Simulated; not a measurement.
Ta$_{16}$H$_{3}$N$_{17}$: geometry relaxation (part 4 of 4)

Ta$_{16}$H$_{3}$N$_{17}$ (slab, 36 atoms in the cell); DFT PBE, scalar-relativistic, plane waves, PAW, no spin polarisation; cutoff 420 eV, 4×3×1 k-mesh, Gaussian smearing of 0.1 eV. The structure derives from an entry of the Crystallography Open Database. The input holds or restrains some coordinates. It belongs to a series of runs on one base structure; here: 1 NH3 a cell, tilted, over a top N site.

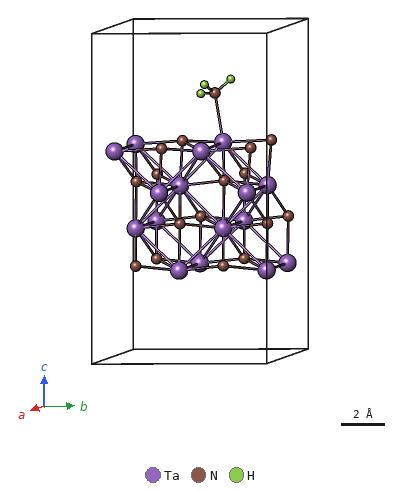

The geometry at step 31 of the log (ball-and-stick view of the cell of the calculation, with the vacuum cut short, seen slightly off an axis).

**Trajectory as extended XYZ, continued**
```
36
Lattice="5.9004 0.0000 0.0000 -2.9502 7.7265 0.0000 0.0000 0.0000 25.1748" Properties=species:S:1:pos:R:3:forces:R:3 step=16 energy=-165511.92597
Ta   -1.4751    7.2030    8.0000    0.0043   0.2447   0.5014
Ta    0.0000    3.3397    8.0000    0.0042   0.2489   0.5099
Ta    1.4751    7.2030    8.0000    0.0040   0.2413   0.4988
Ta    2.9502    3.3397    8.0000    0.0044   0.2489   0.5077
N     2.9502    5.5529    8.3194   -0.0025  -0.4938   0.4869
N     4.4253    1.6897    8.3194   -0.0036  -0.4914   0.4943
N     0.0000    5.5529    8.3194   -0.0041  -0.4928   0.4851
N     1.4751    1.6897    8.3194   -0.0022  -0.4919   0.4884
Ta   -1.4751    5.0294    9.9164    0.0008   0.1670  -0.5764
Ta    0.0000    1.1661    9.9164    0.0045   0.2097  -0.5259
Ta    1.4751    5.0294    9.9164    0.0052   0.1671  -0.5782
Ta    2.9502    1.1661    9.9164    0.0017   0.2125  -0.5268
N     2.9502    3.3794   10.2358   -0.0029   0.0489  -0.4228
N     1.4751    7.2426   10.2358    0.0005   0.0591  -0.4599
N     0.0000    3.3794   10.2358    0.0011   0.0482  -0.4225
N    -1.4751    7.2426   10.2358   -0.0023   0.0587  -0.4600
Ta    4.4260    2.8696   11.8527    0.0003   0.0059   0.0166
Ta    2.9514    6.7323   11.8464    0.0012   0.0022  -0.0029
Ta    1.4762    2.8691   11.8523   -0.0009   0.0053   0.0138
Ta    0.0001    6.7327   11.8460   -0.0016   0.0068  -0.0035
N     2.9509    1.2091   12.1632   -0.0014  -0.0015   0.0025
N     1.4770    5.0728   12.1575    0.0001   0.0023   0.0007
N     0.0014    1.2089   12.1631    0.0026  -0.0002   0.0007
N    -1.4744    5.0737   12.1572    0.0018   0.0007   0.0012
Ta    4.4261    0.6158   13.7331   -0.0025   0.0075  -0.0071
Ta    2.9504    4.4990   13.7330    0.0028  -0.0073  -0.0052
Ta    1.4753    0.6203   13.7342    0.0040  -0.0041  -0.0032
Ta    0.0028    4.5011   13.7273   -0.0071  -0.0043   0.0104
N     0.0012    6.8855   13.9917   -0.0039  -0.0020   0.0013
N     1.4748    3.0454   13.9992    0.0020  -0.0055   0.0048
N     2.9504    6.8851   13.9918    0.0032  -0.0030   0.0020
N     4.4277    3.0408   13.9952   -0.0053   0.0018  -0.0271
N     4.6746    3.1266   17.2710    0.0349  -0.1116   0.0757
H     4.6236    2.7365   16.3234   -0.0062   0.0123   0.0204
H     5.6639    3.1104   17.5378   -0.1066  -0.0124  -0.0156
H     4.2006    2.4614   17.8913    0.0697   0.1219  -0.0854
36
Lattice="5.9004 0.0000 0.0000 -2.9502 7.7265 0.0000 0.0000 0.0000 25.1748" Properties=species:S:1:pos:R:3:forces:R:3 step=23 energy=-165512.03597
Ta   -1.4751    7.2030    8.0000    0.0051   0.2404   0.5028
Ta    0.0000    3.3397    8.0000    0.0066   0.2468   0.5027
Ta    1.4751    7.2030    8.0000    0.0049   0.2374   0.4980
Ta    2.9502    3.3397    8.0000    0.0059   0.2519   0.5182
N     2.9502    5.5529    8.3194   -0.0030  -0.4954   0.4793
N     4.4253    1.6897    8.3194   -0.0013  -0.4895   0.4947
N     0.0000    5.5529    8.3194   -0.0047  -0.4964   0.4930
N     1.4751    1.6897    8.3194   -0.0074  -0.4869   0.4877
Ta   -1.4751    5.0294    9.9164    0.0039   0.1448  -0.5658
Ta    0.0000    1.1661    9.9164   -0.0068   0.1868  -0.5153
Ta    1.4751    5.0294    9.9164   -0.0354   0.1306  -0.5522
Ta    2.9502    1.1661    9.9164   -0.0213   0.1786  -0.5102
N     2.9502    3.3794   10.2358   -0.0345   0.0416  -0.4204
N     1.4751    7.2426   10.2358   -0.0254   0.0409  -0.4540
N     0.0000    3.3794   10.2358   -0.0077   0.0503  -0.4141
N    -1.4751    7.2426   10.2358   -0.0070   0.0404  -0.4533
Ta    4.4233    2.8673   11.8508    0.0065   0.0433   0.0381
Ta    2.9482    6.7292   11.8453    0.0012   0.0063   0.0149
Ta    1.4693    2.8665   11.8541   -0.0088   0.0612   0.0351
Ta   -0.0034    6.7286   11.8476    0.0003  -0.0049   0.0246
N     2.9464    1.2048   12.1615   -0.0031   0.0049  -0.0083
N     1.4676    5.0689   12.1636    0.0003   0.0108   0.0042
N    -0.0022    1.2051   12.1625    0.0020   0.0029  -0.0049
N    -1.4762    5.0704   12.1617   -0.0012   0.0078   0.0078
Ta    4.4208    0.6134   13.7329    0.0002  -0.0162  -0.0071
Ta    2.9403    4.4916   13.7237   -0.0120  -0.0376  -0.0573
Ta    1.4689    0.6172   13.7363   -0.0027  -0.0075  -0.0026
Ta   -0.0101    4.4991   13.7568    0.0044  -0.0251   0.0385
N    -0.0052    6.8840   13.9958   -0.0014   0.0108   0.0085
N     1.4685    3.0383   14.0017    0.0102  -0.0186  -0.0184
N     2.9443    6.8833   13.9910    0.0000   0.0104   0.0075
N     4.4085    3.0256   13.9819   -0.0160  -0.0180  -0.0198
N     5.1962    3.4549   16.8900   -0.1047  -0.0865   0.1036
H     4.8445    2.8164   16.1641    0.0301   0.0881   0.0537
H     5.9483    2.9570   17.3761   -0.0349   0.0976  -0.0583
H     4.4367    3.5714   17.5770    0.2574   0.0475  -0.2495
36
Lattice="5.9004 0.0000 0.0000 -2.9502 7.7265 0.0000 0.0000 0.0000 25.1748" Properties=species:S:1:pos:R:3:forces:R:3 step=31 energy=-165512.74853
Ta   -1.4751    7.2030    8.0000    0.0100   0.2399   0.5110
Ta    0.0000    3.3397    8.0000    0.0073   0.2323   0.4775
Ta    1.4751    7.2030    8.0000    0.0004   0.2375   0.5001
Ta    2.9502    3.3397    8.0000    0.0070   0.2596   0.5312
N     2.9502    5.5529    8.3194   -0.0006  -0.5020   0.4831
N     4.4253    1.6897    8.3194    0.0017  -0.4793   0.4808
N     0.0000    5.5529    8.3194   -0.0060  -0.4950   0.5074
N     1.4751    1.6897    8.3194   -0.0110  -0.4745   0.4738
Ta   -1.4751    5.0294    9.9164    0.0297   0.1480  -0.4559
Ta    0.0000    1.1661    9.9164   -0.0201   0.0987  -0.6221
Ta    1.4751    5.0294    9.9164   -0.0809   0.1317  -0.4501
Ta    2.9502    1.1661    9.9164   -0.0377   0.0876  -0.5688
N     2.9502    3.3794   10.2358   -0.0499   0.0329  -0.4920
N     1.4751    7.2426   10.2358   -0.0504   0.0082  -0.4362
N     0.0000    3.3794   10.2358   -0.0230   0.0769  -0.4548
N    -1.4751    7.2426   10.2358   -0.0048   0.0025  -0.4354
Ta    4.4271    2.8586   11.8419   -0.1146   0.2460   0.0411
Ta    2.9453    6.7301   11.8485    0.0067  -0.2218   0.0264
Ta    1.4581    2.8588   11.8461    0.1205   0.2713   0.0536
Ta   -0.0057    6.7267   11.8564   -0.0014  -0.1449   0.0110
N     2.9423    1.1958   12.1436    0.0020   0.0528   0.0153
N     1.4635    5.0678   12.1763    0.0184  -0.0171   0.0200
N    -0.0053    1.1997   12.1478   -0.0015   0.0383  -0.0004
N    -1.4766    5.0679   12.1780   -0.0231  -0.0191   0.0090
Ta    4.4184    0.6281   13.7290   -0.0312  -0.0037   0.1022
Ta    2.9324    4.4467   13.7175   -0.0067  -0.0981  -0.2745
Ta    1.4595    0.6329   13.7313    0.0366  -0.0116   0.1004
Ta   -0.0171    4.4977   13.8066    0.0111  -0.0400  -0.1215
N    -0.0105    6.9125   14.0138   -0.0017  -0.0064   0.0142
N     1.4680    2.9831   13.9860    0.0703   0.0201  -0.0594
N     2.9390    6.9187   13.9920    0.0076  -0.0356   0.0656
N     4.3853    2.9650   13.9583   -0.0408   0.0440  -0.0212
N     5.6914    4.0168   16.1076   -0.0619  -0.0571   0.2017
H     5.1806    3.1258   15.9779    0.1457   0.2167   0.0252
H     6.5657    3.8003   16.5961    0.0051   0.0972  -0.1364
H     5.1276    4.6113   16.7223    0.0866   0.0637  -0.1211
36
Lattice="5.9004 0.0000 0.0000 -2.9502 7.7265 0.0000 0.0000 0.0000 25.1748" Properties=species:S:1:pos:R:3:forces:R:3 step=38 energy=-165512.88326
Ta   -1.4751    7.2030    8.0000    0.0071   0.2389   0.5043
Ta    0.0000    3.3397    8.0000    0.0014   0.2344   0.4734
Ta    1.4751    7.2030    8.0000   -0.0016   0.2412   0.4956
Ta    2.9502    3.3397    8.0000    0.0055   0.2569   0.5279
N     2.9502    5.5529    8.3194    0.0004  -0.5016   0.4820
N     4.4253    1.6897    8.3194    0.0092  -0.4839   0.4919
N     0.0000    5.5529    8.3194   -0.0029  -0.5010   0.5106
N     1.4751    1.6897    8.3194   -0.0113  -0.4822   0.4876
Ta   -1.4751    5.0294    9.9164    0.0557   0.2096  -0.5337
Ta    0.0000    1.1661    9.9164    0.0007   0.1653  -0.5243
Ta    1.4751    5.0294    9.9164   -0.0551   0.2084  -0.5382
Ta    2.9502    1.1661    9.9164    0.0022   0.1870  -0.5378
N     2.9502    3.3794   10.2358   -0.0037   0.0583  -0.5079
N     1.4751    7.2426   10.2358   -0.0015   0.0369  -0.4310
N     0.0000    3.3794   10.2358   -0.0032   0.1060  -0.4655
N    -1.4751    7.2426   10.2358   -0.0020   0.0330  -0.4345
Ta    4.4328    2.8715   11.8470    0.0042   0.0021   0.0049
Ta    2.9505    6.7317   11.8523    0.0000  -0.0040  -0.0018
Ta    1.4683    2.8717   11.8470   -0.0066   0.0001  -0.0021
Ta    0.0007    6.7344   11.8508   -0.0015  -0.0062   0.0031
N     2.9508    1.2072   12.1518    0.0006  -0.0013  -0.0009
N     1.4714    5.0744   12.1655    0.0005   0.0003   0.0013
N     0.0006    1.2099   12.1558    0.0011  -0.0044  -0.0004
N    -1.4692    5.0749   12.1662    0.0025   0.0006   0.0016
Ta    4.4287    0.6416   13.7362   -0.0028   0.0005   0.0023
Ta    2.9499    4.4476   13.7089    0.0002   0.0047  -0.0063
Ta    1.4705    0.6410   13.7352    0.0021  -0.0017   0.0040
Ta    0.0001    4.5421   13.7724    0.0018  -0.0010  -0.0036
N     0.0004    6.9118   14.0084   -0.0016   0.0082  -0.0024
N     1.4863    3.0092   13.9836   -0.0003  -0.0013   0.0014
N     2.9493    6.9217   14.0030    0.0021   0.0035  -0.0031
N     4.4097    3.0050   13.9807   -0.0014  -0.0067   0.0014
N     5.8418    4.5514   16.0732   -0.0012   0.0017   0.0151
H     5.3402    3.7120   16.3771   -0.0010   0.0148  -0.0029
H     6.7883    4.5244   16.4606   -0.0016   0.0010  -0.0044
H     5.3727    5.3873   16.4288    0.0021  -0.0179  -0.0079
```

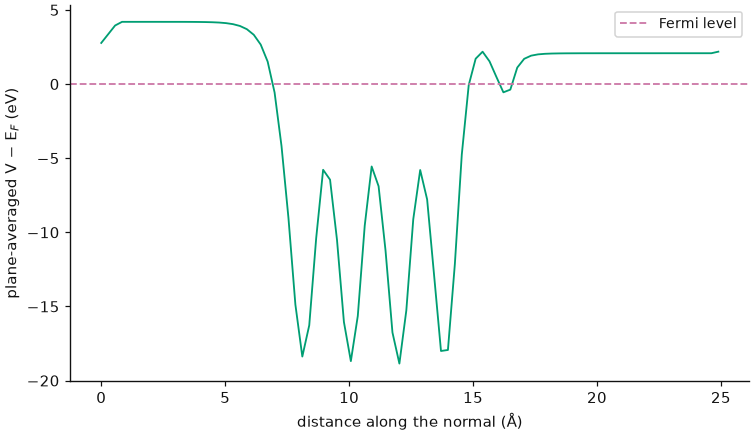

Plane average of the electrostatic potential energy of an electron across the cell, from the Fermi level. The vacuum level lies 2.08 eV above the Fermi level on the upper side and 4.20 eV on the lower.

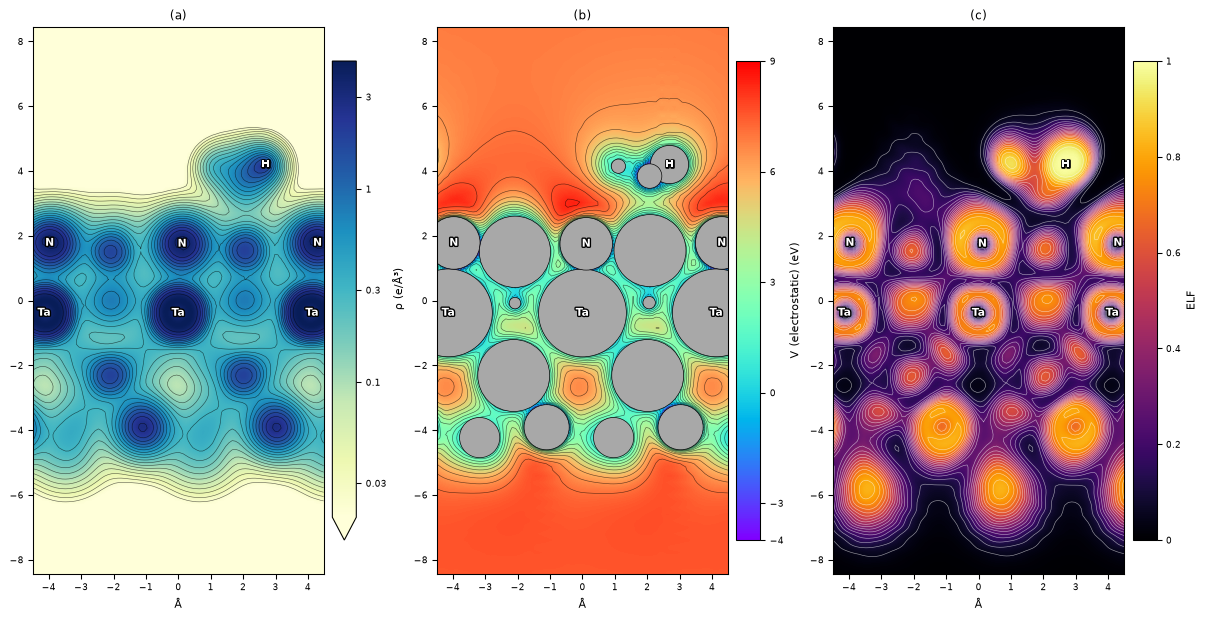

(a) valence electron density; (b) electrostatic potential energy of an electron; (c) electron localisation function on the (11̄0) plane of the calculation cell, a cut from vacuum to vacuum. Grey discs, where drawn, cover atomic cores. Ta–N (2.14 Å): ρ is about 0.67 e/Å³ halfway; the ELF is about 0.25 at the midpoint; no shared pair; the contact is polar. The density dies away to nearly zero in the vacuum. The strong features right at Ta lie inside the PAW spheres (semicore, d or f shells) and say nothing about bonding. In a PAW calculation such maps are meaningful between the atoms, not at the nuclei.

The run was set up as follows.

**Input**
```yaml
crystal:
  lattice:
    - [5.9003693593, 0.0, 0.0]
    - [-2.9501846797, 7.7265186178, 0.0]
    - [0.0, 0.0, 25.1747554068]
  atoms:
    - { symbol: Ta, position: [0.216119371, 0.9322387421, 0.3177786585] }
    - { symbol: Ta, position: [0.216119371, 0.4322387421, 0.3177786585] }
    - { symbol: Ta, position: [0.716119371, 0.9322387421, 0.3177786585] }
    - { symbol: Ta, position: [0.716119371, 0.4322387421, 0.3177786585] }
    - { symbol: "N", position: [0.8593432452, 0.7186864905, 0.3304660872] }
    - { symbol: "N", position: [0.8593432452, 0.2186864905, 0.3304660872] }
    - { symbol: "N", position: [0.3593432452, 0.7186864905, 0.3304660872] }
    - { symbol: "N", position: [0.3593432452, 0.2186864905, 0.3304660872] }
    - { symbol: Ta, position: [0.0754626162, 0.6509252325, 0.3939032311] }
    - { symbol: Ta, position: [0.0754626162, 0.1509252325, 0.3939032311] }
    - { symbol: Ta, position: [0.5754626162, 0.6509252325, 0.3939032311] }
    - { symbol: Ta, position: [0.5754626162, 0.1509252325, 0.3939032311] }
    - { symbol: "N", position: [0.7186864905, 0.437372981, 0.4065906599] }
    - { symbol: "N", position: [0.7186864905, 0.937372981, 0.4065906599] }
    - { symbol: "N", position: [0.2186864905, 0.437372981, 0.4065906599] }
    - { symbol: "N", position: [0.2186864905, 0.937372981, 0.4065906599] }
    - { symbol: Ta, position: [0.9357497844, 0.3713859987, 0.4706862767] }
    - { symbol: Ta, position: [0.9357497844, 0.8713859987, 0.4706862767] }
    - { symbol: Ta, position: [0.4357497844, 0.3713859987, 0.4706862767] }
    - { symbol: Ta, position: [0.4357497844, 0.8713859987, 0.4706862767] }
    - { symbol: "N", position: [0.5784585096, 0.1566958803, 0.4830153309] }
    - { symbol: "N", position: [0.5784585096, 0.6566958803, 0.4830153309] }
    - { symbol: "N", position: [0.0784585096, 0.1566958803, 0.4830153309] }
    - { symbol: "N", position: [0.0784585096, 0.6566958803, 0.4830153309] }
    - { symbol: Ta, position: [0.7905878716, 0.0810917293, 0.5454614798] }
    - { symbol: Ta, position: [0.7905878716, 0.5810917293, 0.5454614798] }
    - { symbol: Ta, position: [0.2905878716, 0.0810917293, 0.5454614798] }
    - { symbol: Ta, position: [0.2905878716, 0.5810917293, 0.5454614798] }
    - { symbol: "N", position: [0.4464326971, 0.8928079247, 0.5559419408] }
    - { symbol: "N", position: [0.4464326971, 0.3928079247, 0.5559419408] }
    - { symbol: "N", position: [0.9464326971, 0.8928079247, 0.5559419408] }
    - { symbol: "N", position: [0.9464326971, 0.3928079247, 0.5559419408] }
    - { symbol: "N", position: [0.9957474483, 0.3787139808, 0.6911607322] }
    - { symbol: H, position: [0.9464326971, 0.3928079247, 0.652069985] }
    - { symbol: H, position: [1.173903541, 0.4644158008, 0.6960068568] }
    - { symbol: H, position: [1.0002611181, 0.2539723468, 0.6942749631] }
basis:
  ecutwfc: 420
kpoints:
  mp_grid: { grid: [4, 3, 1] }
hamiltonian:
  xc: pbe
scf:
  occupations: { method: gaussian, width: 0.1 }
output:
  forces: true
  eigenvalues: true
  write_density: true
  write_potential: true
  elf: true
  volumetric_format: npy
relax:
  adjacent_minimum: "off"
  f_tol: 0.04
  max_steps: 100
  constraints: [{ sites: [0, 1, 2, 3, 4, 5, 6, 7, 8, 9, 10, 11, 12, 13, 14, 15] }]
efield:
  axis: 3
  dipole_correction: true
  ramp_width: 0.04
```

Launch command:
```bash
dft run input.yaml --threads 4 --pin off --max-ram 10240MiB --backend cpu --events-out ev --progress --plain --runs-dir out
```

**Results in brief**

| quantity | value |
| --- | --- |
| outcome | converged under the restraints of the input |
| electrons treated | 296 |
| free energy | −165512.8833 eV |
| work function, top face | 2.08 eV |
| work function, bottom face | 4.20 eV |
| Fermi energy | 4.138 eV |
| gap on the k-point mesh | none (metallic) |
| final volume | 1147.70 Å³ |
| work function (upper face) | 2.08 eV |
| largest force (length of the vector) at the end, held atoms and coordinates included | 0.715 eV/Å |
| hardware | 4 threads of Arm Neoverse V2, 24 GiB of memory available, shared host |
| wall time | 40 min (CPU time 2.7 h) |
| peak memory | 4.2 GiB |

**Remarks**

Warnings of the run: the exchange-correlation potential is rough where the density is thin. Spin–orbit coupling is left out, which matters for Ta.
